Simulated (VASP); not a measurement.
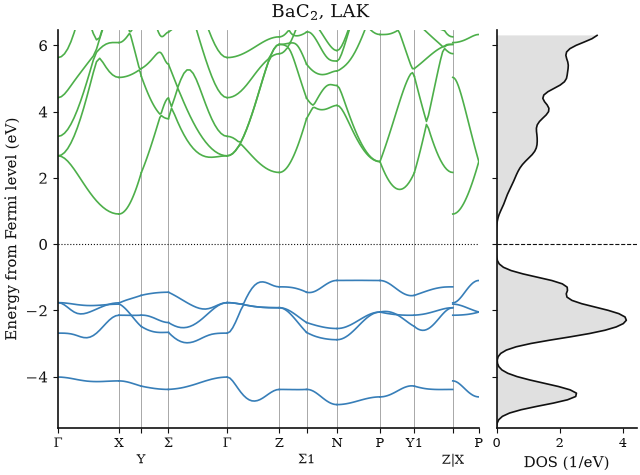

Band structure and density of states. Energies are counted from the Fermi level. The DOS curve is built from the levels of the k mesh with Gaussians 0.55 eV wide, which also blur the band edges; ripples of that width can come from the mesh.

**What lattice type does the k path imply?**

A body-centred tetragonal lattice: the path Γ–X–Y–Σ–Γ–Z–Σ1–N–P–Y1–Z|X–P runs through the special points of its Brillouin zone.

Structure: BaC2, space group I4/mmm (No. 139), 3 atoms in the primitive cell; a = 4.407 Å, c = 7.269 Å (tetragonal axes).

Method: LAK, VASP PAW PBE potentials, release 64 (Ba_sv, C), no spin polarisation, no spin-orbit coupling, 9×9×9 k mesh, 520 eV cutoff, Fermi-Dirac smearing of 0.05 eV (VASP).

**Is there a gap? Give its size, its kind and where the band edges lie.**

The bands leave a gap. The gap along this path is 2.00 eV and indirect, from the valence-band top at N to the conduction-band bottom at X; the smallest direct gap is 2.67 eV, between X and Y.

The PAW data sets were made with another functional. Spin-orbit coupling is left out, which matters for Ba. The cell comes from a database of computed structures, and whether it is the stable form of this composition wasn't checked. In reduced coordinates of the cell that was run, X is (0, 0, 0.5), Y is (−0.184, 0.184, 0.5), Σ is (−0.342, 0.342, 0.342), Z is (0.5, 0.5, −0.5), Σ1 is (0.342, 0.658, −0.342), N is (0, 0.5, 0), P is (0.25, 0.25, 0.25) and Y1 is (0.5, 0.5, −0.184).

The LAK band structure behind this (3 atoms in its input) needed 6.7 min (wall time) on one MPI rank of Intel Xeon 6975P-C (Granite Rapids). Command: `mpirun -np 1 vasp_std > vasp.out`. The host was shared with other jobs, which can slow a run.
